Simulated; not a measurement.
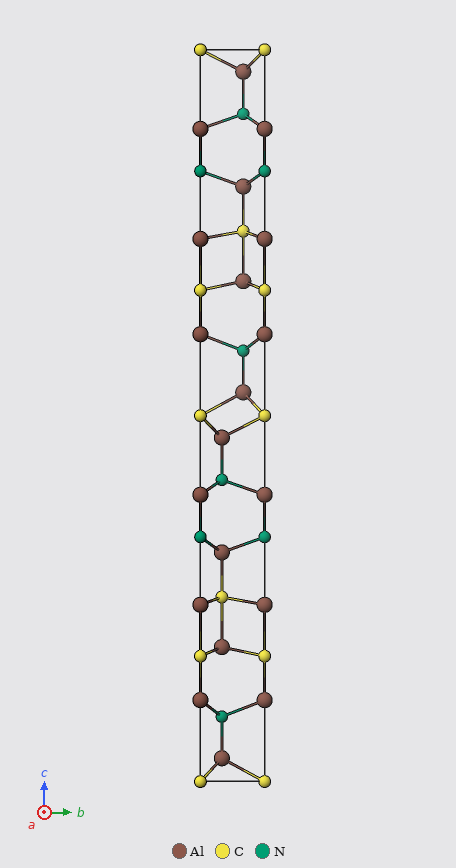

Crystal structure, ball-and-stick style, seen along the a axis. The conventional unit cell is outlined; an atom on or near a face, edge or corner is repeated at each equivalent position.

Cell parameters: a = 3.251 Å, b = 3.251 Å, c = 32.079 Å, α = 90.00°, β = 90.00°, γ = 120.00°.

The composition is Al₇C₃N₃.

**To which atoms is each N bonded?**

Each N has four Al in a distorted tetrahedral arrangement at about 1.8 to 2.0 Å.

**Does the bonding give isolated units, chains, sheets or a framework?**

The bonds build a three-dimensional framework.

Its origin is a structure listed in the Materials Project. Earlier steps of the study may have refined or changed the cell and positions. It was run through an electronic-structure code as a DFT input.

Cost: the run behind this (26 atoms in its input) took 43 s on one thread of Arm Neoverse V2. The host was shared, and the program was a development build.
